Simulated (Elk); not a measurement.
## A series of single points on Ag

System: Ag (Fm-3m, 1 atom in the cell).
Method: Kohn-Sham DFT of a periodic cell, WC, APW+lo converged, no spin polarisation (Elk 11.2.3 (patched build)).

The 7 runs differ only in the geometry, by an even scaling of the cell at fixed fractional positions. The structure derives from an entry of the Crystallography Open Database.

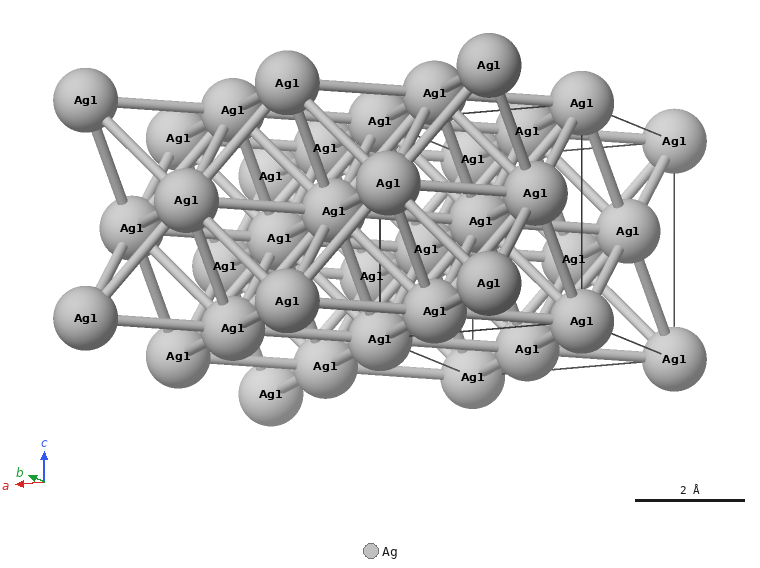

Figure 1. The structure of run 4 (ball-and-stick view of the cell 4 times as large as that of the calculation, set on its symmetry axes, repeated 2 × 2 × 1, seen at an oblique angle; atoms are numbered from 1 in the order of the input). An atom can appear more than once, as a periodic image.

## Input of run 4
```
tasks
  0

xctype
  26

rgkmax
  10.0

gmaxvr
  20.0

lmaxapw
  10

lmaxo
  8

nrmtscf
  1.5

nxlo
  2

lorbcnd
  .true.

nempty
  8

epspot
  1e-06

epsengy
  1e-05

maxscl
  120

stype
  3

swidth
  0.001837466

tforce
  .true.

sppath
  './'

avec
  0.00000000000 3.86023804108 3.86023804108
  3.86023804108 0.00000000000 3.86023804108
  3.86023804108 3.86023804108 0.00000000000

atoms
  1
  'Ag.in'
  1
  0.0000000000 0.0000000000 0.0000000000   0.000 0.000 0.000

ngridk
  11 11 11
```

Command:
```bash
OMP_NUM_THREADS=2 elk
```

Run 3 differs from it as follows:
```diff
-  0.00000000000 3.86023804108 3.86023804108
-  3.86023804108 0.00000000000 3.86023804108
-  3.86023804108 3.86023804108 0.00000000000
+  0.00000000000 3.83432962266 3.83432962266
+  3.83432962266 0.00000000000 3.83432962266
+  3.83432962266 3.83432962266 0.00000000000
```

## Results, with one run withheld

| run | volume per atom (Å³) | free energy per atom, from the lowest run given (meV) |
| --- | --- | --- |
| 1 | 16.025 | 8.40 |
| 2 | 16.366 | 0.00 |
| 3 | 16.707 | ? |
| 4 | 17.048 | 0.34 |
| 5 | 17.389 | 7.58 |
| 6 | 17.730 | 18.70 |
| 7 | 18.071 | 33.23 |

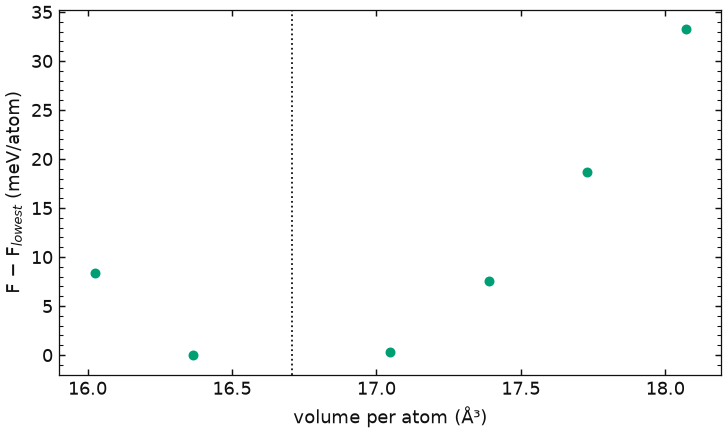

Figure 2. Free energy per atom of the runs given; the dotted line marks run 3.

Estimate the energy of run 3 from the others.

A cubic polynomial in V^(−2/3) (the Birch–Murnaghan form), fitted to the 6 runs given, misses them by at most 0.01 meV per atom. With x = V^(−2/3) − 0.15078 Å⁻², it reads F = 0.82744 − 2750.6 x + 5.725e+05 x² + 3.7113e+06 x³ (meV per atom). At run 3 it gives −2.42 meV per atom, and the run itself gives −2.39. The fit has its minimum at 16.688 Å³ per atom, where V d²F/dV² gives 120 GPa: the bulk modulus at this level, since symmetry fixes the shape and the positions.

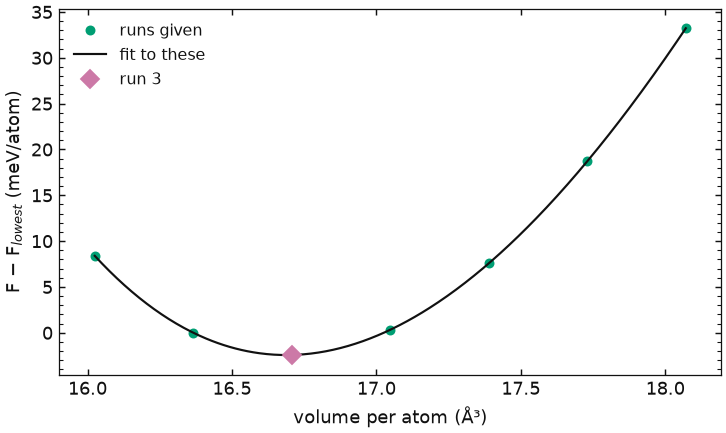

Figure 3. The fit and the withheld run.

## End of the output (run 3)
```
[...]
 Madelung                    :     -6455.9850299726
 xc potential                :     -194.83405626641
 exchange                    :     -146.27586079764
 correlation                 :     -2.5240613617099
 electron entropic           :    -0.86724596228638E-04
 total energy                :     -5316.6263643030



Charges :
 core                        :    28.00000000
 valence                     :    19.00000000
 interstitial                :    1.072286487
 muffin-tins (core leakage)
  species : 1 (Ag)
   atom 1                    :    45.92771351     ( -0.1148534388E-05)
 total in muffin-tins        :    45.92771351
 total calculated charge     :    47.00027202
 total charge                :    47.00000000
 error                       :   0.2720170381E-03

┌──────────────────────────────┐
│ Self-consistent loop stopped │
└──────────────────────────────┘

Wrote STATE.OUT

Warning : forces can be off the total's slope at a low rgkmax or by a GGA

Forces :
 species :    1 (Ag)
  atom :    1
   Hellmann-Feynman          :     0.00000000   -0.00000000    0.00000000
   IBS                       :    -0.00000000    0.00000000   -0.00000000
   total force               :     0.00000000    0.00000000    0.00000000
   total magnitude           :     0.00000000
```

The program warns: forces can be off the total's slope: 2 to 8 per cent in diamond at rgkmax 7 and under, 4e-4 Ha/bohr in iron by PBE: check them with a larger rgkmax.

Timing: 7 timed runs behind this (WC equation of state) took 15 to 16 s of wall time each (median 15 s), on 2 threads of Arm Neoverse V1. The hosts were shared with other jobs, which can slow a run.
